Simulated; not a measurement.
**HfO2: density, localisation and related maps**

```yaml
crystal:
  lattice:
    - [0.00000, -2.52207, -2.52207]
    - [0.00000, 2.52207, -2.52207]
    - [5.04413, 0.00000, 0.00000]
  atoms:
    - { symbol: Hf, position: [0.50000, 0.50000, 0.50147] }
    - { symbol: Hf, position: [0.00000, 0.00000, 0.00147] }
    - { symbol: O, position: [0.50000, 0.00000, 0.24181] }
    - { symbol: O, position: [0.00000, 0.50000, 0.74181] }
    - { symbol: O, position: [0.50000, 0.00000, 0.74181] }
    - { symbol: O, position: [0.00000, 0.50000, 0.24181] }
```

Space group I4mm; changed on purpose from its base cell (mode 4 frozen in at -0.041 Å, strain +e along z and -e/2 along x and y +0.0000); PAW files of the earlier set (soft_1).

The calculation used DFT PBEsol, scalar-relativistic, plane waves, PAW.

Core electrons are frozen (PAW), and the valence fields are smoothed inside the atomic spheres.

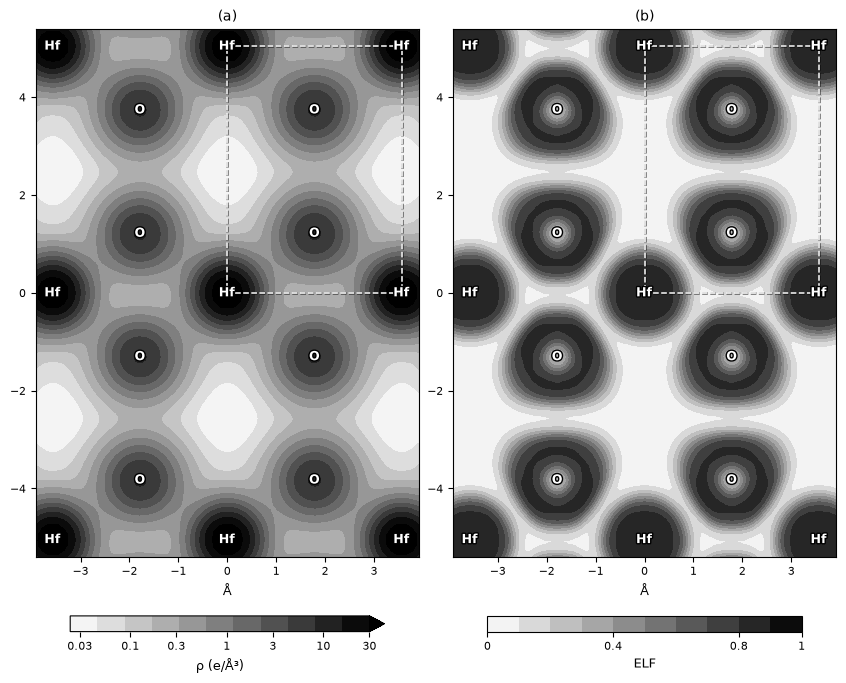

Figure 1. (a) valence electron density; (b) electron localisation function on the (100) plane of the conventional cell.

Read the bonding off the picture.

Atoms in the plane: Hf and O. Hf–O (2.16 Å): ρ is about 0.6 e/Å³ halfway; the ELF peaks at about 0.85 in the valence shell of O, 0.6 Å from its nucleus, and drops to about 0.20 between the two atoms (no shared electron pair shows on this line). Hf–O (2.21 Å): ρ is about 0.52 e/Å³ halfway; the ELF peaks at about 0.85 in the valence shell of O, 0.6 Å from its nucleus, and drops to about 0.15 between the two atoms (no shared electron pair shows on this line). Between the atoms the lowest density in this plane is 0.02 e/Å³. The features right at Hf lie inside the PAW spheres, where the map follows smoothed inner orbitals and isn't to be read closely.

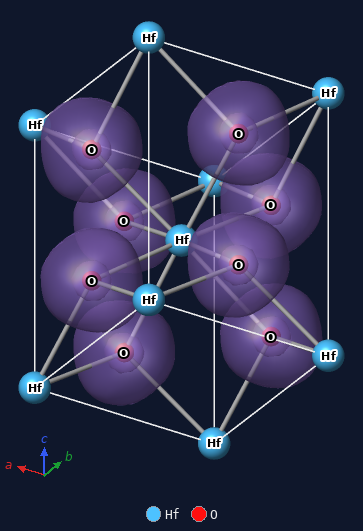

Figure 2. Isosurface of the electron localisation function at 0.65 (purple), seen at an oblique angle. Core shells and regions of very low density are left out. Sticks mark near contacts.

Describe the localisation domains.

The ELF exceeds this value in four regions wrapped around O (the valence shell of each), counted in one cell of 6 atoms. Any copies at cell faces, edges or corners count once.

Does the calculation give a band gap?

It is gapped, with a Kohn–Sham gap of 3.7 eV on the k-point mesh, an upper bound to the gap of this method.

The PBEsol single point behind this (3 atoms in its input) took 18 s of wall time on one thread of Arm Neoverse N1, with a peak memory of 0.35 GiB. Launch command: `dft run input.yaml --threads 1 --pin off --max-ram 2048MiB --backend cpu --events-out ev --progress --plain --runs-dir out`. The host was shared with other jobs. The program was a development build.
